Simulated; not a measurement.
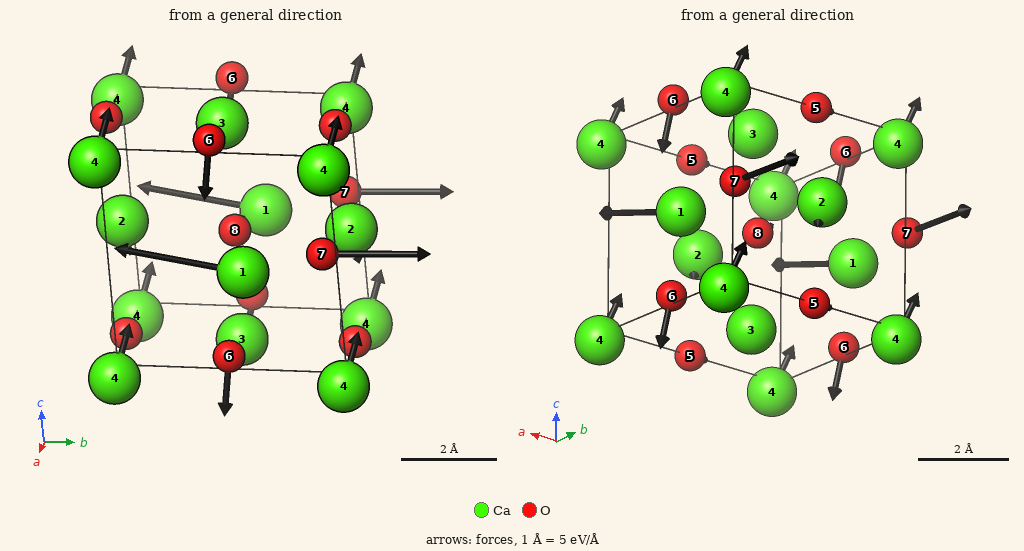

Shown here is a spheres-only view of the crystal, taken from two general directions. The simulation cell is outlined; an atom on or near a face, edge or corner is repeated at each equivalent position. The arrows are the computed forces on the atoms.

System: CaO. Computational set-up: DFT PBE, scalar-relativistic, plane waves, PAW, a 420 eV plane-wave basis, Brillouin-zone sampling on a 6×6×6 mesh, Gaussian smearing of 0.05 eV, no spin polarisation.

Q: Are the forces small enough to call this converged?

A: No. The atoms still feel forces of up to about 11 eV/Å, far above a usual threshold of 0.01 to 0.03 eV/Å.

The structure was taken from a measured structure from the Crystallography Open Database. The cell was then strained or its atoms displaced on purpose. It went into a calculation with the program.

Run time: the PBE single point behind this (8 atoms in its input) took 55 s (wall time) on 2 threads (processor not recorded). Command: `dft run input.yaml --threads 2 --pin off --max-ram 2560MiB --backend cpu --events-out ev --progress --plain --runs-dir out`. The program was a development build.
